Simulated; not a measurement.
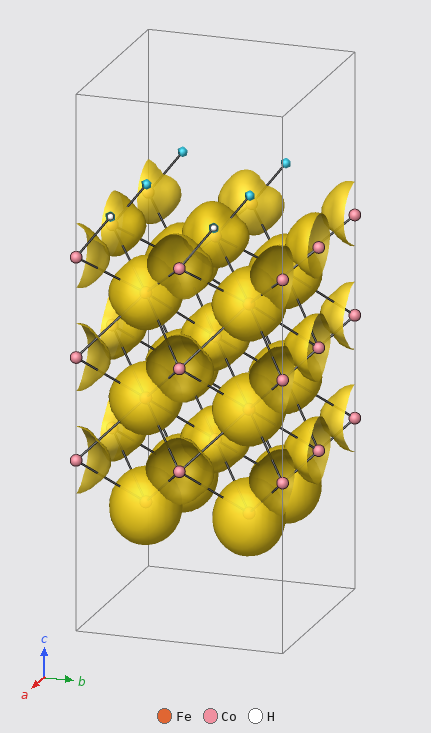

Figure. Fe3Co3H (slab). Isosurfaces of the spin density (up minus down) at +0.1 (yellow) and −0.1 e/Å³ (cyan), seen at an oblique angle. Sticks mark near contacts.

Relaxed with some atoms or directions held in place (force components of up to 0.8 eV/Å remain); spin-polarised.

The calculation used an electronic-structure code, DFT PBEsol, scalar-relativistic, plane waves, PAW.

Core electrons are frozen (PAW), and the valence fields are smoothed inside the atomic spheres.

```cif
data_structure
_symmetry_space_group_name_H-M 'P 1'
_symmetry_Int_Tables_number 1
_cell_length_a 2.8004
_cell_length_b 2.8004
_cell_length_c 26.0010
_cell_angle_alpha 90.000
_cell_angle_beta 90.000
_cell_angle_gamma 90.000
_cell_volume 203.91
loop_
_atom_site_label
_atom_site_type_symbol
_atom_site_fract_x
_atom_site_fract_y
_atom_site_fract_z
_atom_site_occupancy
Fe1 Fe 0.50000 0.50000 0.32691 1
Co1 Co 0.00000 0.00000 0.38076 1
Fe2 Fe 0.50000 0.50000 0.43461 1
Co2 Co 0.00000 0.00000 0.48745 1
Fe3 Fe 0.50000 0.50000 0.54382 1
Co3 Co 0.00000 0.00000 0.59147 1
H1 H 0.00000 0.33333 0.63740 1
```

Q: Describe the spin distribution.

A: The largest spin moments sit on Fe: +2.9 μB and +2.7 μB (×2); Co: +1.8 μB (×2) and +1.2 μB in one cell of 7 atoms: parallel moments (a ferromagnetic arrangement) in this solution. The cell of the calculation (7 atoms) carries 13.2 μB of net spin moment.

The PBEsol relaxation behind this (7 atoms in its input) took 3.4 min (wall time) on 4 threads of Arm Neoverse V2, with a peak memory of 1.1 GiB. Command: `dft run input.yaml --threads 4 --pin off --max-ram 10240MiB --backend cpu --events-out ev --progress --plain --runs-dir out`. The host was shared, so the time is rough. The program was a development build.
